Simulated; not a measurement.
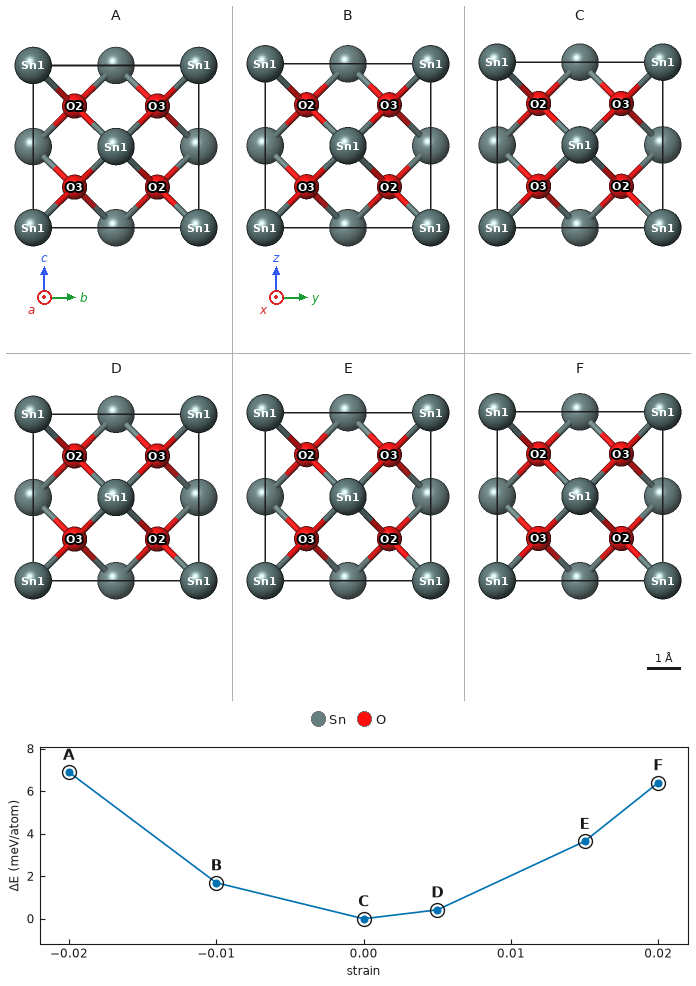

A scan of crystalline SnO2 (Fm-3m): the cell is strained along z alone, with the atoms kept at their fractional coordinates. x, y and z are the Cartesian axes of the input. The lettered frames are marked on the plot. The picture is a ball-and-stick view of the conventional cell (4 times the calculation's cell), seen along the a axis. Lengths and directions refer to the drawn axes.

All numbers below come from DFT PBE, scalar-relativistic, plane waves, PAW. Settings: plane-wave cutoff 420 eV; k-point mesh 16 × 16 × 16; occupations gaussian; smearing width 0.15 eV; no spin polarisation. Energies (free energies at the smearing named) are counted from the relaxed crystal.

**Read off the main features of the energy profile.**

The lowest computed point lies at the strain 0.00 (0.00 meV/atom). At the ends of the scan the energy is 6.89 meV/atom (−0.02) and 6.40 meV/atom (0.02). The curvature at zero strain, (1/V) d²E/dε², is about 470 GPa; it is C₃₃ with clamped ions. The distortion takes the space group from Fm-3m to I4/mmm. At the strain −0.02 the cell of the drawing goes c 5.143 → 5.040 Å.

The computed points:

| strain | ΔE (meV/atom) |
| --- | --- |
| −0.020 | 6.89 |
| −0.010 | 1.69 |
| 0.000 | 0.00 |
| 0.005 | 0.42 |
| 0.015 | 3.64 |
| 0.020 | 6.40 |

Run times: 6 of the runs behind this (PBE single point; inputs of 3 atoms) took 5.2 to 13 s of wall time each (median 10 s), on one thread of Intel Xeon Platinum 8259CL (Skylake/Cascade Lake). Launch command: `dft run input.yaml --threads 1 --pin off --max-ram 2560MiB --backend cpu --events-out ev --progress --plain --runs-dir out`. The hosts were shared with other jobs. The program was a development build.
